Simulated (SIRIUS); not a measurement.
**CuPd: 7 runs along one coordinate**

System: CuPd (Pm-3m, 2 atoms in the cell).
Method: Kohn-Sham DFT of a periodic cell, PBE, dojo-sr-pbe-0.4.1-standard, no spin polarisation (SIRIUS 7.10.0).

The 7 runs differ only in the geometry, by an even scaling of the cell at fixed fractional positions. The structure derives from an entry of the Crystallography Open Database.

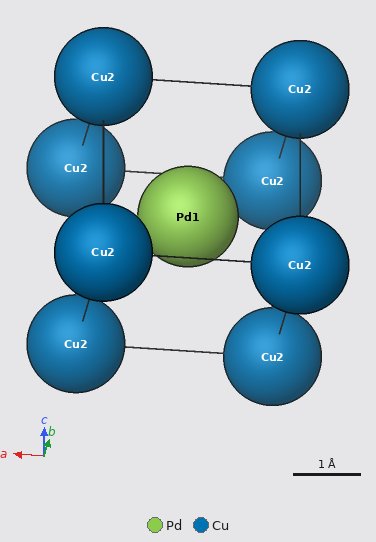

Figure 1. The structure of run 4 (spheres-only view of the cell of the calculation, seen at an oblique angle; atoms are numbered from 1 in the order of the input).

### Input of run 4
```
{
  "control": {
    "processing_unit": "cpu",
    "verbosity": 2,
    "num_bands_to_print": 28,
    "print_forces": true,
    "print_stress": true
  },
  "parameters": {
    "electronic_structure_method": "pseudopotential",
    "xc_functionals": ["XC_GGA_X_PBE", "XC_GGA_C_PBE"],
    "gk_cutoff": 9.6,
    "pw_cutoff": 19.2,
    "ngridk": [9, 9, 9],
    "shiftk": [0, 0, 0],
    "smearing": "fermi_dirac",
    "smearing_width": 0.0018374661,
    "num_bands": 28,
    "num_mag_dims": 0,
    "num_dft_iter": 100,
    "energy_tol": 1e-08,
    "density_tol": 1e-06
  },
  "iterative_solver": {
    "type": "davidson",
    "min_tolerance": 1e-09,
    "tolerance_scale": [0.1, 0.25]
  },
  "mixer": {
    "type": "anderson",
    "beta": 0.7,
    "max_history": 8
  },
  "settings": {
    "tol_ne": 1e-10,
    "pseudo_grid_cutoff": 6.5
  },
  "unit_cell": {
    "lattice_vectors": [
      [5.646501660382, 0.0, 0.0],
      [0.0, 5.646501660382, 0.0],
      [0.0, 0.0, 5.646501660382]
    ],
    "atom_coordinate_units": "lattice",
    "atom_types": ["Pd", "Cu"],
    "atom_files": {
      "Pd": "Pd.json",
      "Cu": "Cu.json"
    },
    "atoms": {
      "Pd": [
        [0.5, 0.5, 0.5]
      ],
      "Cu": [
        [0.0, 0.0, 0.0]
      ]
    }
  }
}
```

Command:
```bash
upf_to_json Pd.upf
upf_to_json Cu.upf
OMP_NUM_THREADS=1 sirius.scf --input=sirius.json --output=out.json --task=0
```

Lattice vectors (Å) and fractional positions of run 4:
```
   2.988000    0.000000    0.000000
   0.000000    2.988000    0.000000
   0.000000    0.000000    2.988000
Pd  0.500000  0.500000  0.500000
Cu  0.000000  0.000000  0.000000
```

Run 2 differs from it as follows:
```diff
-      [5.646501660382, 0.0, 0.0],
-      [0.0, 5.646501660382, 0.0],
-      [0.0, 0.0, 5.646501660382]
+      [5.570188228949, 0.0, 0.0],
+      [0.0, 5.570188228949, 0.0],
+      [0.0, 0.0, 5.570188228949]
```

### Results, with one run withheld

| run | volume per atom (Å³) | free energy per atom, from the lowest run given (meV) | pressure (GPa) |
| --- | --- | --- | --- |
| 1 | 12.538 | 56.13 | 17.18 |
| 2 | 12.805 | ? | ? |
| 3 | 13.072 | 14.60 | 8.06 |
| 4 | 13.339 | 4.33 | 4.27 |
| 5 | 13.605 | 0.00 | 0.92 |
| 6 | 13.872 | 0.91 | −2.04 |
| 7 | 14.139 | 6.46 | −4.65 |

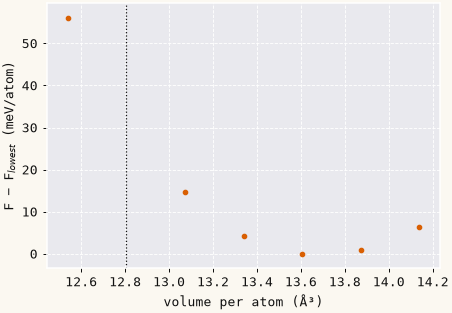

Figure 2. Free energy per atom of the runs given; the dotted line marks run 2.

What should run 2 give?

A cubic polynomial in V^(−2/3) (the Birch–Murnaghan form), fitted to the 6 runs given, misses them by under 0.01 meV per atom. With x = V^(−2/3) − 0.17717 Å⁻², it reads F = 2.6373 + 2397.4 x + 5.0204e+05 x² + 1.762e+06 x³ (meV per atom). At run 2 it gives 31.57 meV per atom, and the run itself gives 31.58. The slope of the fit gives a pressure −dF/dV of 12.37 GPa there, and the run prints 12.34 GPa. The fit has its minimum at 13.689 Å³ per atom, where V d²F/dV² gives 155 GPa: the bulk modulus at this level, since symmetry fixes the shape and the positions.

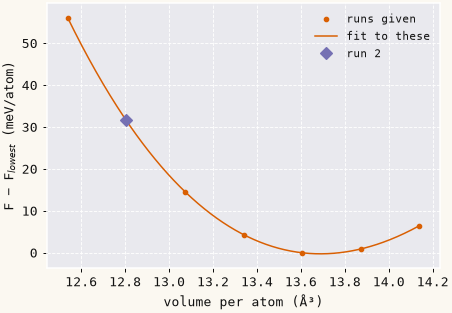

Figure 3. The fit and the withheld run.

### Some lines of the output (run 2)
```
[...]
[find] Efermi                         :       0.70764397
[find] Total energy                   :    -325.10598189 (Ha),    -650.21196378 (Ry)
[find] Free energy (E-TS)             :    -325.10647860 (Ha),    -650.21295720 (Ry)
[find] Efermi                         :       0.70774142
[find] Total energy                   :    -325.10598162 (Ha),    -650.21196324 (Ry)
[find] Free energy (E-TS)             :    -325.10647865 (Ha),    -650.21295729 (Ry)
[find] Efermi                         :       0.70773073
[find] Total energy                   :    -325.10598170 (Ha),    -650.21196340 (Ry)
[find] Free energy (E-TS)             :    -325.10647865 (Ha),    -650.21295730 (Ry)
[find] Efermi                         :       0.70773562
[find] Total energy                   :    -325.10598168 (Ha),    -650.21196336 (Ry)
[find] Efermi                         :       0.70773437
[find] Total energy                   :    -325.10598169 (Ha),    -650.21196337 (Ry)
[find] Efermi                         :       0.70773360
```

Time and hardware: 7 timed runs behind this (PBE single point; inputs of 2 atoms) took 56 to 73 s of wall time each (median 67 s), on one thread of Arm Neoverse V1. The hosts were shared with other jobs, which can slow a run.
